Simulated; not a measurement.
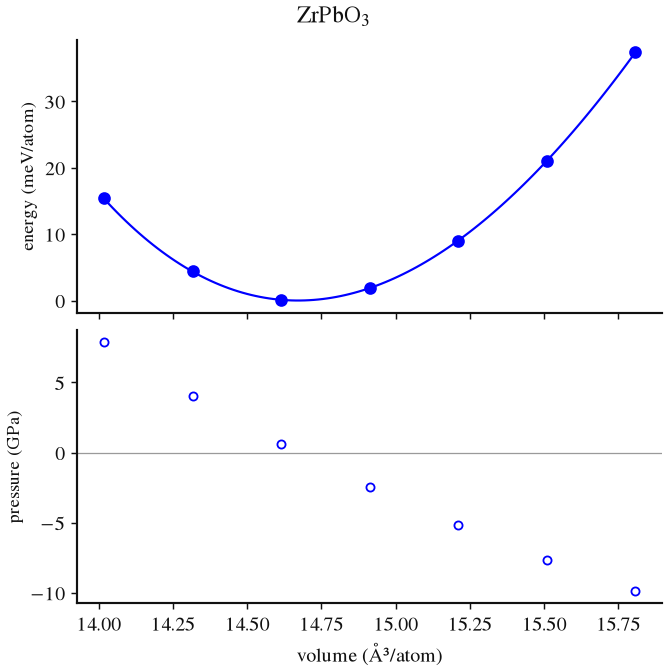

Plotted: energy and pressure against volume for ZrPbO₃, space group Pm-3m (No. 221).

Cell as given: a = 4.209 Å, b = 4.209 Å, c = 4.209 Å, α = 90.00°, β = 90.00°, γ = 90.00°; 5 atoms.

How it was computed, with an electronic-structure code: all-electron LAPW DFT, no spin polarisation; energies at scaled volumes of the given cell, shape and fractions fixed, counted from the fit's minimum, third-order Birch-Murnaghan fit. Level: PBE.

| setting | value |
| --- | --- |
| k mesh | 6×6×6 |
| occupations | Fermi–Dirac |
| smearing width | 0.05 eV |
| potentials | all electron LAPW, scalar relativistic |
| program settings | basis error eV/atom 0.001 |

Give the values behind the plot as a table.

| volume (Å³/atom) | energy (meV/atom) | pressure (GPa) |
| --- | --- | --- |
| 14.02 | 15.37 | 7.85 |
| 14.32 | 4.38 | 4.03 |
| 14.61 | 0.11 | 0.62 |
| 14.91 | 1.86 | −2.44 |
| 15.21 | 9.03 | −5.19 |
| 15.51 | 21.02 | −7.65 |
| 15.81 | 37.35 | −9.85 |

Limits of the calculation: spin-orbit coupling left out, heavy elements.

Run time: a run of the PBE equation of state behind this (5 atoms in its input) took 79 s of wall time on 4 threads of Intel Xeon Platinum 8375C (Ice Lake). The host was shared with other jobs. The program was a development build.
